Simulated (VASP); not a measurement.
# HfO$_{2}$: a changed input and its effect

System: HfO$_{2}$ (12 atoms in the cell).
Method of run A: Kohn-Sham DFT of a periodic cell, PBE with D3, VASP PAW PBE potentials, recommended, no spin polarisation (VASP 6.6.1).

The structure derives from an entry of the Crystallography Open Database. 

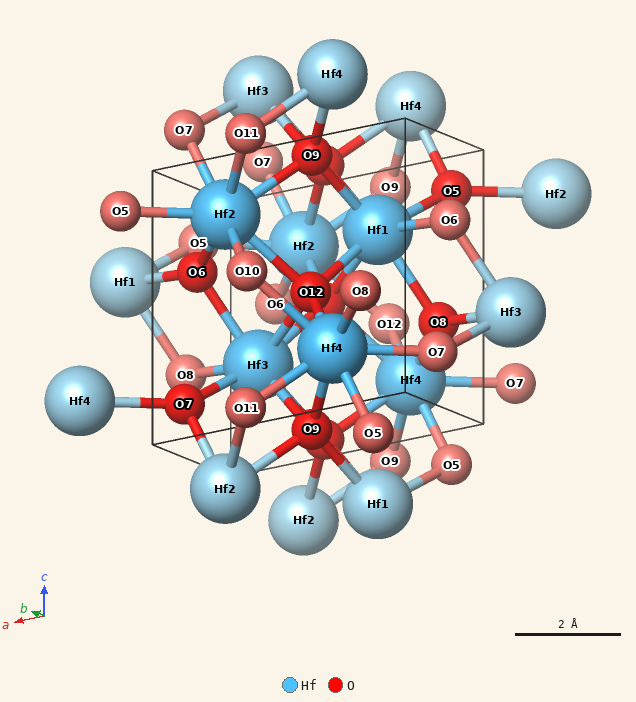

Figure 1. The starting structure (ball-and-stick view of the cell of the calculation, seen at an oblique angle; neighbours outside the cell are drawn fainter; atoms are numbered from 1 in the order of the input). Near neighbours in the crystal (not all of them lie inside the picture): Hf has 7 O at 2.03 to 2.25 Å; O has 3 Hf at 2.03 to 2.12 Å; O has 4 Hf at 2.14 to 2.25 Å.

### INCAR, run A
```
PREC     = Accurate       # precision mode
ENCUT    = 600            # plane-wave cutoff, eV
EDIFF    = 1E-7           # SCF threshold, eV
ISMEAR   = -1             # smearing method
SIGMA    = 0.05           # smearing width, eV
LREAL    = F              # projectors in reciprocal space
LASPH    = T              # aspherical terms in the spheres
NELM     = 100            # most SCF steps
ALGO     = Fast           # electronic algorithm
ISIF     = 3              # what is computed and relaxed
LWAVE    = F              # write WAVECAR
LCHARG   = F              # write CHGCAR
GGA      = PE             # functional
IVDW     = 11             # dispersion correction
IBRION   = 2              # ionic algorithm
NSW      = 40             # ionic steps
EDIFFG   = -0.005         # ionic threshold
```

### KPOINTS, run A
```
Automatic mesh
0
Gamma
  5 5 5
```

### POSCAR, run A
```
HfO2
1.0
    5.1180000000      0.0000000000      0.0000000000
    0.0000000000      5.1857000000      0.0000000000
   -0.8586630598      0.0000000000      5.2138671406
Hf O
4 8
Direct
    0.2755000000      0.4603000000      0.7080000000
    0.7245000000      0.9603000000      0.7920000000
    0.7245000000      0.5397000000      0.2920000000
    0.2755000000      0.0397000000      0.2080000000
    0.0742000000      0.1684000000      0.8467000000
    0.9258000000      0.6684000000      0.6533000000
    0.9258000000      0.8316000000      0.1533000000
    0.0742000000      0.3316000000      0.3467000000
    0.4487000000      0.7419000000      0.9801000000
    0.5513000000      0.2419000000      0.5199000000
    0.5513000000      0.2581000000      0.0199000000
    0.4487000000      0.7581000000      0.4801000000
```

Command:
```bash
cat potpaw_PBE.64/Hf_pv/POTCAR potpaw_PBE.64/O/POTCAR > POTCAR
mpirun -np 1 vasp_std > vasp.out
```

Hardware: 1 thread of Intel Xeon (Sapphire Rapids), 128 GiB of memory available, shared host.

### OSZICAR and lines of OUTCAR (run A)
```
N       E                     dE             d eps       ncg     rms          rms(c)
DAV:   1     0.638013165751E+03    0.63801E+03   -0.55197E+04  4056   0.189E+03
DAV:   2    -0.104393674454E+03   -0.74241E+03   -0.72560E+03  5188   0.455E+02
DAV:   3    -0.143235674090E+03   -0.38842E+02   -0.38738E+02  4660   0.950E+01
DAV:   4    -0.143805573749E+03   -0.56990E+00   -0.56877E+00  4968   0.125E+01
DAV:   5    -0.143815681598E+03   -0.10108E-01   -0.10097E-01  4856   0.155E+00    0.108E+02
RMM:   6    -0.121251724947E+03    0.22564E+02   -0.10567E+02  4056   0.364E+01    0.840E+01
RMM:   7    -0.122095054860E+03   -0.84333E+00   -0.18776E+01  4224   0.141E+01    0.500E+01
[...]
RMM:   3    -0.122072105909E+03    0.67543E-06   -0.29762E-06  4058   0.859E-03    0.325E-03
RMM:   4    -0.122072105920E+03   -0.11156E-07   -0.57761E-07  3156   0.314E-03
  11 F= -.12422751E+03 E0= -.12422751E+03  d E =-.710893E-04
       N       E                     dE             d eps       ncg     rms          rms(c)
DAV:   1    -0.122072410670E+03   -0.30476E-03   -0.48637E-03  4176   0.361E-01    0.653E-02
RMM:   2    -0.122072409654E+03    0.10162E-05   -0.10715E-04  4056   0.535E-02    0.265E-02
RMM:   3    -0.122072408219E+03    0.14353E-05   -0.17156E-05  4112   0.203E-02    0.942E-03
RMM:   4    -0.122072407918E+03    0.30131E-06   -0.37395E-06  4446   0.777E-03    0.569E-03
RMM:   5    -0.122072407889E+03    0.28135E-07   -0.54314E-07  3035   0.302E-03
  12 F= -.12422752E+03 E0= -.12422752E+03  d E =-.144984E-04
[... from OUTCAR:]
  energy without entropy =     -122.07240789  energy(sigma->0) =     -122.07240789
 E-fermi :   4.1859     XC(G=0): -11.4418     alpha+bet :-12.0728
  external pressure =       -0.15 kB  Pullay stress =        0.00 kB
  free  energy   TOTEN  =      -124.2275200123 eV
  energy  without entropy=     -124.2275200122  energy(sigma->0) =     -124.22752001
```

The input of run B differs as follows (lines with − go, lines with + come):
```diff
-EDIFF    = 1E-7           # SCF threshold, eV
+EDIFF    = 1E-6           # SCF threshold, eV
-LREAL    = F              # projectors in reciprocal space
-LASPH    = T              # aspherical terms in the spheres
+LREAL    = False          # projectors in reciprocal space
+LASPH    = True           # aspherical terms in the spheres
-LWAVE    = F              # write WAVECAR
-LCHARG   = F              # write CHGCAR
+LWAVE    = False          # write WAVECAR
+LCHARG   = False          # write CHGCAR
-IVDW     = 11             # dispersion correction
+IVDW     = 12             # dispersion correction
```

Predict how the results change.

The total energies belong to different models, so their difference says nothing on which is more stable or more accurate. The volume per atom goes from 11.50 to 11.47 Å³. The SCF takes 169 iterations over all geometry steps against 116. On the same kind of shared host run B took about 1.5 times as long.

### OSZICAR and lines of OUTCAR (run B)
```
N       E                     dE             d eps       ncg     rms          rms(c)
DAV:   1     0.638013165751E+03    0.63801E+03   -0.55197E+04  4056   0.189E+03
DAV:   2    -0.104393674454E+03   -0.74241E+03   -0.72560E+03  5188   0.455E+02
DAV:   3    -0.143235674090E+03   -0.38842E+02   -0.38738E+02  4660   0.950E+01
DAV:   4    -0.143805573749E+03   -0.56990E+00   -0.56877E+00  4968   0.125E+01
DAV:   5    -0.143815681598E+03   -0.10108E-01   -0.10097E-01  4856   0.155E+00    0.108E+02
RMM:   6    -0.121251724947E+03    0.22564E+02   -0.10567E+02  4056   0.364E+01    0.840E+01
RMM:   7    -0.122095054860E+03   -0.84333E+00   -0.18776E+01  4224   0.141E+01    0.500E+01
[...]
RMM:   2    -0.122065322885E+03   -0.62141E-05   -0.12215E-04  4056   0.584E-02    0.211E-02
RMM:   3    -0.122065323416E+03   -0.53023E-06   -0.17702E-05  4212   0.210E-02    0.106E-02
RMM:   4    -0.122065323476E+03   -0.60788E-07   -0.32809E-06  2705   0.807E-03
  28 F= -.12479128E+03 E0= -.12479128E+03  d E =-.423014E-04
       N       E                     dE             d eps       ncg     rms          rms(c)
DAV:   1    -0.122065412183E+03   -0.88767E-04   -0.51279E-03  4120   0.363E-01    0.395E-02
RMM:   2    -0.122065417423E+03   -0.52401E-05   -0.95464E-05  4056   0.515E-02    0.212E-02
RMM:   3    -0.122065416439E+03    0.98338E-06   -0.12022E-05  4155   0.170E-02    0.765E-03
RMM:   4    -0.122065416525E+03   -0.85260E-07   -0.29099E-06  2656   0.689E-03
  29 F= -.12479129E+03 E0= -.12479129E+03  d E =-.122297E-04
[... from OUTCAR:]
  energy without entropy =     -122.06541652  energy(sigma->0) =     -122.06541652
 E-fermi :   4.2407     XC(G=0): -11.4615     alpha+bet :-12.1119
  external pressure =        0.07 kB  Pullay stress =        0.00 kB
  free  energy   TOTEN  =      -124.7912874259 eV
  energy  without entropy=     -124.7912874258  energy(sigma->0) =     -124.79128743
```

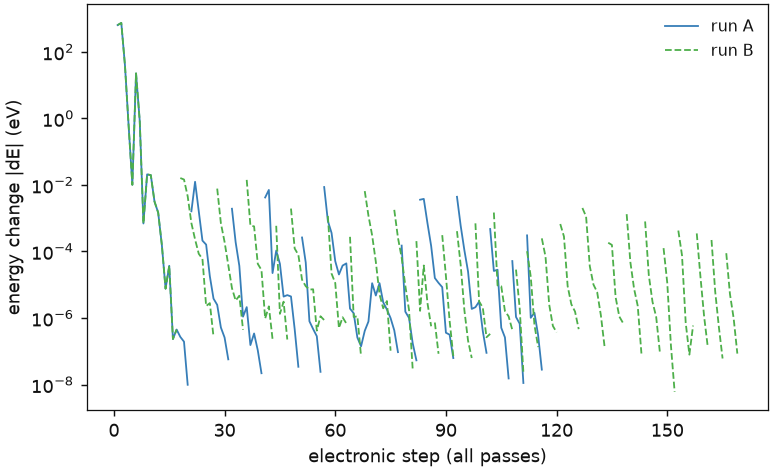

Figure 2. Convergence of the two runs: energy change |dE| against the electronic step. A break in a curve parts two SCF passes. Run A takes 116 steps in all, and run B takes 169.

### The two runs side by side

```csv
quantity,run A,run B
outcome,converged,converged
free energy per atom (eV),−10.3523,−10.3993
gap on the mesh (eV),4.08,4.09
pressure (GPa),−0.02,0.01
volume per atom (Å³),11.50,11.47
largest force (eV/Å),0.005,0.004
SCF iterations,116,169
irreducible k-points,39,39
```

For both runs: Spin–orbit coupling is left out, which matters for Hf.

Wall times with 12 atoms in the input: PBE+D3 cell relaxation, 30 min; PBE+D3(BJ) cell relaxation, 44 min. They ran on one MPI rank of Intel Xeon Platinum 8488C (Sapphire Rapids). The times give a sense of scale, and aren't a controlled comparison. The machines were shared, so the times are rough.
